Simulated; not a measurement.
# TiNCl (Pmmn): a series of runs

The runs below take TiNCl through band structure, with LDA, PBE, PBEsol.

All numbers are computed with an electronic-structure code; they aren't measurements. Logs are shortened: lines on timing, memory, paths and dates and some standing lists are left out, and cuts for length are marked.

### 1 The crystal as given

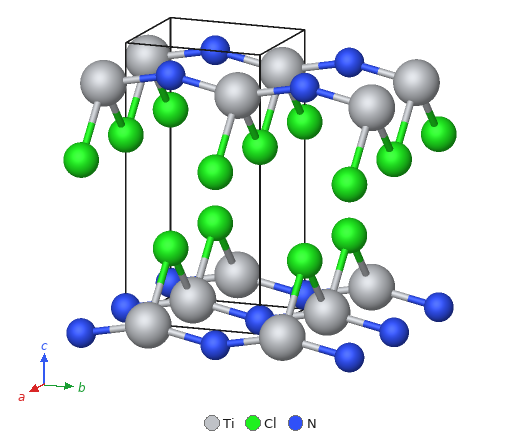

The structure, seen slightly off an axis (titanium light grey, chlorine green, nitrogen blue).

### 2 Band structure, LDA

input.yaml reads:

```yaml
crystal:
  lattice:
    - [3.258, 0.0, 0.0]
    - [0.0, 3.937, 0.0]
    - [0.0, 0.0, 7.803]
  atoms:
    - { symbol: Ti, position: [0.5, 0.0, 0.9] }
    - { symbol: Ti, position: [0.0, 0.5, 0.1] }
    - { symbol: Cl, position: [0.0, 0.0, 0.67] }
    - { symbol: Cl, position: [0.5, 0.5, 0.33] }
    - { symbol: "N", position: [0.0, 0.0, 0.05] }
    - { symbol: "N", position: [0.5, 0.5, 0.95] }
hamiltonian:
  xc: lda
  pseudopotentials: { kind: paw }
kpoints:
  mp_grid: { grid: [8, 7, 4] }
  band_path:
    path:
      - [[0.0, 0.0, 0.0], [0.5, 0.0, 0.0], [0.5, 0.5, 0.0], [0.0, 0.5, 0.0], [0.0, 0.0, 0.0], [0.0, 0.0, 0.5], [0.5, 0.0, 0.5], [0.5, 0.5, 0.5], [0.0, 0.5, 0.5], [0.0, 0.0, 0.5]]
      - [[0.0, 0.5, 0.0], [0.0, 0.5, 0.5]]
      - [[0.5, 0.0, 0.5], [0.5, 0.0, 0.0]]
      - [[0.5, 0.5, 0.0], [0.5, 0.5, 0.5]]
    npoints: 14
scf:
  occupations: { method: fermi_dirac, width: 0.05 }
  n_extra_bands: 15
output:
  forces: true
  stress: true
  eigenvalues: true
  fatbands: true
```

Potentials or basis: built-in PAW.

Run with:

```
dft run input.yaml --threads 2 --pin off --max-ram 5632MiB --backend cpu --events-out ev --progress --plain --runs-dir out
```

Output:

```text
Warning: RAYON_NUM_THREADS=2 ignored (pool sized by the plan → 2); use --threads N
scf.n_extra_bands = 15 over 24 filled bands (N_el = 48.0): the run solves 39 bands
Engine: dft, x86_64-unknown-linux-gnu
Pseudopotentials: kind: paw
Pseudopotential: Ti, paw, valence charge 12, recommended cutoff 420 eV (normal), Ti.paw
Pseudopotential: Cl, paw, valence charge 7, recommended cutoff 420 eV (normal), Cl.paw
Pseudopotential: N, paw, valence charge 5, recommended cutoff 420 eV (normal), N.paw
Functional definition: SPW92
  exchange = slater_x
  correlation = pw_c
Crystal: 6 atoms, lattice volume = 100.087 Å³
Basis set: ecut = 420 eV, 1977 PW (Γ)
Bands: 39, of which v1, the nominal top of the filled ones, is band 24 counted from 1 (23 counted from 0)
Symmetry: 8 space group operations
Space group: Pmmn (ITA 59), of the structure as read, at distance tolerance 4.6e-5 Å
k-points: 60 of 224
Non-local potential: Ti, projectors of the file, l = 0: 3, l = 1: 2, l = 2: 3, l = 3: 1
Non-local potential: Cl, projectors of the file, l = 0: 2, l = 1: 2, l = 2: 2
Non-local potential: N, projectors of the file, l = 0: 2, l = 1: 2, l = 2: 1
PAW form: soft (Blöchl's): semilocal exchange-correlation on the pseudo side does not see the compensation charge
PAW frozen core: Ti, regenerated for the run's functional, and the local potential with it (the file was generated under x = pbe(κ = 0.804, μ = 0.2195149727645171), c = pbe(β = 0.06672455060314922))
PAW frozen core: Cl, regenerated for the run's functional, and the local potential with it (the file was generated under x = pbe(κ = 0.804, μ = 0.2195149727645171), c = pbe(β = 0.06672455060314922))
PAW frozen core: N, regenerated for the run's functional, and the local potential with it (the file was generated under x = pbe(κ = 0.804, μ = 0.2195149727645171), c = pbe(β = 0.06672455060314922))
PAW one-centre angular grid: Ti, 590 points (default); XC on 64 Gauss nodes
PAW one-centre angular grid: Cl, 110 points (default); XC on 64 Gauss nodes
PAW one-centre angular grid: N, 110 points (default); XC on 64 Gauss nodes
Initial density: superposition of atomic densities (neutral atoms: chi_scale 0, normalization atom), corrected by the library's trained network
Initial wavefunctions: pseudopotential atomic-orbital guess
Functional: x = slater, c = lda
SCF iter   1: F=—  HF=-7746.359425 eV  |F-HF|=—  |Δ(HF+E_count)|=         —  Δρ=9.80e-3  dr2=1.25e-1  ethr=1.77e-3  ⟨swp⟩=6.0  Hψ=10405  notcnv=0  defer=78
preconditioner: auto → Resta (q_TF=auto, 2.414 Å⁻¹)  ε∞=4.7  [insulator: Δε(μ)=0.439 eV  Ē_g=10.935 eV  σ=0.050 eV  W_gap=0.98  n_scr=20 (ndim 8)  ℏωp=21.0 eV  f_vac=0.109  D(μ)=0.02/eV (n_scr^D=0)  ε∞_Penn≈4.7]
SCF iter   2: F=—  HF=-7746.340477 eV  |F-HF|=—  |Δ(HF+E_count)|=   1.89e-2  Δρ=6.62e-3  dr2=3.77e-2  ethr=2.60e-4  ⟨swp⟩=2.0  Hψ=3405  notcnv=0  defer=362
SCF iter   3: F=—  HF=-7746.334409 eV  |F-HF|=—  |Δ(HF+E_count)|=   6.07e-3  Δρ=2.96e-3  dr2=8.01e-3  ethr=7.86e-5  ⟨swp⟩=2.5  Hψ=3521  notcnv=0  defer=362
SCF iter   4: F=—  HF=-7746.333061 eV  |F-HF|=—  |Δ(HF+E_count)|=   1.35e-3  Δρ=1.17e-3  dr2=1.45e-3  ethr=1.67e-5  ⟨swp⟩=1.3  Hψ=2127  notcnv=0  defer=362
SCF iter   5: F=—  HF=-7746.332813 eV  |F-HF|=—  |Δ(HF+E_count)|=   2.48e-4  Δρ=2.89e-4  dr2=9.84e-5  ethr=3.02e-6  ⟨swp⟩=1.5  Hψ=2314  notcnv=0  defer=362
SCF iter   6: F=—  HF=-7746.332807 eV  |F-HF|=—  |Δ(HF+E_count)|=   6.02e-6  Δρ=6.26e-5  dr2=7.00e-6  ethr=2.05e-7  ⟨swp⟩=2.2  Hψ=2828  notcnv=0  defer=362
SCF iter   7: F=—  HF=-7746.332809 eV  |F-HF|=—  |Δ(HF+E_count)|=   1.91e-6  Δρ=1.48e-5  dr2=3.20e-7  ethr=1.46e-8  ⟨swp⟩=2.0  Hψ=2896  notcnv=0  defer=362
SCF iter   8: F=-7746.332809 eV  HF=-7746.332809 eV  |F-HF|=2.58e-9  |Δ(HF+E_count)|=   2.62e-8  Δρ=4.57e-6  dr2=2.28e-8  ethr=2.08e-10  ⟨swp⟩=10.9  Hψ=9671  notcnv=0
SCF 1 converged in 8 iterations: F = -7746.332809 eV  dr2 = 2.28e-8
NSCF: frozen V_eff on 172 k-points
SCF converged after 8 iterations
Free energy (F): -7746.332809 eV
Harris-Foulkes:  -7746.332809 eV  (|F-HF|=2.58e-9)
Internal energy: -7746.332698 eV  (E = F + TS)
E sigma→0 (E₀):  -7746.332753 eV
Entropy (-TS):   -0.000111 eV (-0.018 meV/atom)
Fermi energy:    6.620785 eV
--- Per-component energies (eV) ---
  E_band       = -509.231589
  E_kinetic    = 1126.185307
  E_local      = -4984.814262  (includes V_loc(G=0)·N_el)
  E_nonlocal   = 170.880426
  E_hartree    = 2095.723417
  E_xc         = -525.173771
  E_vxc        = -639.581464  (∫ρ·V_xc dr)
  E_paw        = -3480.270330  (= ΣΔE_a)
  E_vpaw       = -373.351692  (= ΣTr[D̂ρ^β])
  E_aug_tail   = 0.000663  (compensation charges beyond the density's cutoff)
  E_ewald      = -2150.057120
  E_core_change = 1.192972  (= ΣΔE_core)
  E_smearing   = -0.000111  (= −TS)
  E_closure    = -0.000000  (closes the sum)
  Σ components = -7746.332809   (vs F -7746.332809, Δ=0.00e0)
--- Forces (eV/Å), atoms counted from 1 ---
  atom   1  Ti    -0.00000000     0.00000000     0.80376754
  atom   2  Ti     0.00000000     0.00000000    -0.80376754
  atom   3  Cl    -0.00000000     0.00000000     0.02692074
  atom   4  Cl     0.00000000     0.00000000    -0.02692074
  atom   5  N     -0.00000000     0.00000000    -0.32773468
  atom   6  N      0.00000000     0.00000000     0.32773468
  max |Σ_I F_I| component: 2.22e-16 eV/Å
--- Stress (GPa, compression-positive) ---
       -6.028529       0.000000      -0.000000
        0.000000      -5.981978      -0.000000
       -0.000000      -0.000000      -3.361614
  P = ⅓ Tr σ = -5.1240 GPa (-51.240 kbar)
--- Band table (eV; the first three rows and the last of 60) ---
  k-point 0: bands = ["-50.3695", "-50.2972", "-27.0410", "-27.0151", "-26.9003", "-26.8876", "-26.7666", "-26.7514", "-8.9967", "-8.4389", "-7.6653", "-6.6128", "1.3541", "1.9418", "1.9785", "2.3637", "3.3445", "3.6662", "3.7021", "3.9896", "4.3542", "4.6192", "5.5123", "6.3555", "6.8862", "7.9849", "8.4719", "8.4767", "8.5753", "9.1928", "10.6210", "10.8005", "10.9113", "11.2776", "12.4900", "13.3199", "15.3761", "15.5757", "17.1360"]
  k-point 1: bands = ["-50.3695", "-50.2972", "-27.0410", "-27.0151", "-26.9003", "-26.8876", "-26.7666", "-26.7514", "-8.9412", "-8.5426", "-7.6118", "-6.6146", "1.1704", "1.9419", "2.2682", "2.3685", "3.3100", "3.6663", "3.7025", "4.0332", "4.4123", "4.4309", "5.4558", "6.3552", "6.8863", "7.9792", "8.4177", "8.4679", "8.5752", "9.2417", "10.7504", "10.8512", "10.9384", "11.2405", "12.6673", "13.3003", "15.0601", "15.7949", "16.4918"]
  k-point 2: bands = ["-50.3695", "-50.2972", "-27.0410", "-27.0151", "-26.9003", "-26.8876", "-26.7666", "-26.7514", "-8.8399", "-8.6852", "-7.5650", "-6.6164", "1.0504", "1.9423", "2.3736", "2.5110", "3.2780", "3.6376", "3.8219", "4.0699", "4.1070", "4.5123", "5.3921", "6.3553", "6.8864", "7.9735", "8.3690", "8.4631", "8.5750", "9.2851", "10.8869", "10.9148", "10.9449", "11.1905", "12.9847", "13.1786", "14.8908", "15.6772", "16.2585"]
  k-point 59: bands = ["-50.3192", "-50.3192", "-27.1285", "-27.1285", "-26.9311", "-26.9311", "-26.7889", "-26.7889", "-8.0354", "-8.0354", "-6.4217", "-6.4217", "0.7955", "0.7955", "1.9053", "1.9053", "2.8563", "2.8563", "3.1005", "3.1005", "3.9506", "3.9506", "4.3821", "4.3821", "8.2885", "8.2885", "8.3925", "8.3925", "9.2095", "9.2095", "10.4586", "10.4586", "12.2543", "12.2543", "14.0253", "14.0253", "15.2386", "15.2386", "17.1001"]
```

It took 44 s on 2 threads of Intel Xeon at 2.50GHz (Skylake/Cascade Lake), shared host; peak memory 0.57 GiB.

What came out:

```yaml
Free_energy: -7746.3328 eV
Pressure: -5.1 GPa
Largest_force: 0.804 eV/Å
Band_gap_on_the_k_mesh: 0.53 eV, direct
Band_gap_along_the_path: 0.53 eV, direct
```

Forces in eV/Å, atoms in the order of the input:
```
Ti   0.000  0.000  0.804
Ti   0.000  0.000 -0.804
Cl   0.000  0.000  0.027
Cl   0.000  0.000 -0.027
N    0.000  0.000 -0.328
N    0.000  0.000  0.328
```

Stress tensor (GPa, compression positive):
```
-6.03  0.00  0.00
 0.00 -5.98  0.00
 0.00  0.00 -3.36
```

Levels at the corners of the path, in eV from the valence-band top:
| point | band 20 | band 21 | band 22 | band 23 | band 24 | band 25 | band 26 | band 27 | band 28 | band 29 |
| --- | --- | --- | --- | --- | --- | --- | --- | --- | --- | --- |
| Γ | -2.37 | -2.00 | -1.74 | -0.84 | 0.00 | 0.53 | 1.63 | 2.12 | 2.12 | 2.22 |
| X | -2.98 | -1.78 | -1.78 | -1.24 | -1.24 | 1.94 | 1.94 | 2.02 | 2.02 | 2.26 |
| S | -3.18 | -2.38 | -2.38 | -2.24 | -2.24 | 1.93 | 1.93 | 2.11 | 2.11 | 2.97 |
| Y | -2.91 | -2.18 | -2.18 | -1.79 | -1.79 | 1.36 | 1.36 | 2.23 | 2.23 | 3.10 |
| Γ | -2.37 | -2.00 | -1.74 | -0.84 | 0.00 | 0.53 | 1.63 | 2.12 | 2.12 | 2.22 |
| Z | -2.29 | -2.25 | -1.84 | -0.96 | 0.00 | 0.53 | 1.62 | 2.01 | 2.11 | 2.22 |
| U | -3.11 | -1.78 | -1.78 | -1.27 | -1.27 | 1.90 | 1.90 | 2.00 | 2.00 | 2.28 |
| R | -3.28 | -2.45 | -2.45 | -2.07 | -2.07 | 1.95 | 1.95 | 2.07 | 2.07 | 2.90 |
| T | -3.80 | -1.79 | -1.79 | -1.53 | -1.53 | 1.35 | 1.35 | 2.23 | 2.23 | 3.00 |
| Z | -2.29 | -2.25 | -1.84 | -0.96 | 0.00 | 0.53 | 1.62 | 2.01 | 2.11 | 2.22 |
| Y | -2.91 | -2.18 | -2.18 | -1.79 | -1.79 | 1.36 | 1.36 | 2.23 | 2.23 | 3.10 |
| T | -3.80 | -1.79 | -1.79 | -1.53 | -1.53 | 1.35 | 1.35 | 2.23 | 2.23 | 3.00 |
| U | -3.11 | -1.78 | -1.78 | -1.27 | -1.27 | 1.90 | 1.90 | 2.00 | 2.00 | 2.28 |
| X | -2.98 | -1.78 | -1.78 | -1.24 | -1.24 | 1.94 | 1.94 | 2.02 | 2.02 | 2.26 |
| S | -3.18 | -2.38 | -2.38 | -2.24 | -2.24 | 1.93 | 1.93 | 2.11 | 2.11 | 2.97 |
| R | -3.28 | -2.45 | -2.45 | -2.07 | -2.07 | 1.95 | 1.95 | 2.07 | 2.07 | 2.90 |

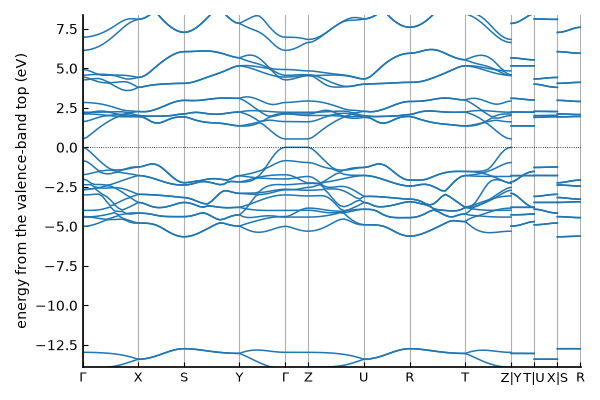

Bands along the path. Deeper bands lie below the picture.

### 3 Band structure, PBE

Edit input.yaml of step 2 so:

```diff
@@ -13,3 +13,3 @@
 hamiltonian:
-  xc: lda
+  xc: pbe
   pseudopotentials: { kind: paw }
@@ -31,2 +31,2 @@
   eigenvalues: true
-  fatbands: true
+  fatbands: false
```

Potentials or basis: built-in PAW.

Run with:

```
dft run input.yaml --threads 2 --pin off --max-ram 5632MiB --backend cpu --events-out ev --progress --plain --runs-dir out
```

Wall time 32 s (2 threads of Intel Xeon at 2.50GHz (Skylake/Cascade Lake), shared host); peak memory 0.58 GiB.

Results (log left out):

```
Free energy             : -7935.5906 eV
Pressure                : 2.4 GPa
Largest force           : 0.521 eV/Å
Band gap on the k mesh  : 0.61 eV, direct
Band gap along the path : 0.61 eV, direct
```

Forces on the atoms (eV/Å):
```
Ti   0.000  0.000  0.521
Ti   0.000  0.000 -0.521
Cl   0.000  0.000 -0.387
Cl   0.000  0.000  0.387
N    0.000  0.000 -0.050
N    0.000  0.000  0.050
```

Stress tensor (GPa, compression positive):
```
2.22 0.00 0.00
0.00 1.53 0.00
0.00 0.00 3.59
```

Levels at the corners of the path, in eV from the valence-band top:
| point | band 22 | band 23 | band 24 | band 25 | band 26 | band 27 |
| --- | --- | --- | --- | --- | --- | --- |
| Γ | -1.77 | -0.89 | 0.00 | 0.61 | 1.68 | 2.17 |
| X | -1.84 | -1.24 | -1.24 | 1.99 | 1.99 | 2.10 |
| S | -2.37 | -2.26 | -2.26 | 1.98 | 1.98 | 2.15 |
| Y | -2.17 | -1.84 | -1.84 | 1.42 | 1.42 | 2.28 |
| Γ | -1.77 | -0.89 | 0.00 | 0.61 | 1.68 | 2.17 |
| Z | -1.90 | -1.00 | 0.00 | 0.61 | 1.67 | 2.08 |
| U | -1.84 | -1.27 | -1.27 | 1.95 | 1.95 | 2.08 |
| R | -2.42 | -2.10 | -2.10 | 2.00 | 2.00 | 2.12 |
| T | -1.83 | -1.56 | -1.56 | 1.41 | 1.41 | 2.27 |
| Z | -1.90 | -1.00 | 0.00 | 0.61 | 1.67 | 2.08 |
| Y | -2.17 | -1.84 | -1.84 | 1.42 | 1.42 | 2.28 |
| T | -1.83 | -1.56 | -1.56 | 1.41 | 1.41 | 2.27 |
| U | -1.84 | -1.27 | -1.27 | 1.95 | 1.95 | 2.08 |
| X | -1.84 | -1.24 | -1.24 | 1.99 | 1.99 | 2.10 |
| S | -2.37 | -2.26 | -2.26 | 1.98 | 1.98 | 2.15 |
| R | -2.42 | -2.10 | -2.10 | 2.00 | 2.00 | 2.12 |

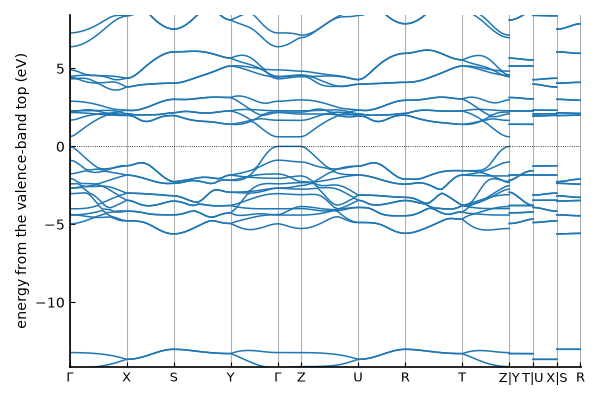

Bands along the path. Deeper bands lie below the picture.

Expect the measured gap to be larger: semilocal functionals such as PBE lack the derivative discontinuity.

[end of part 1 of 2]
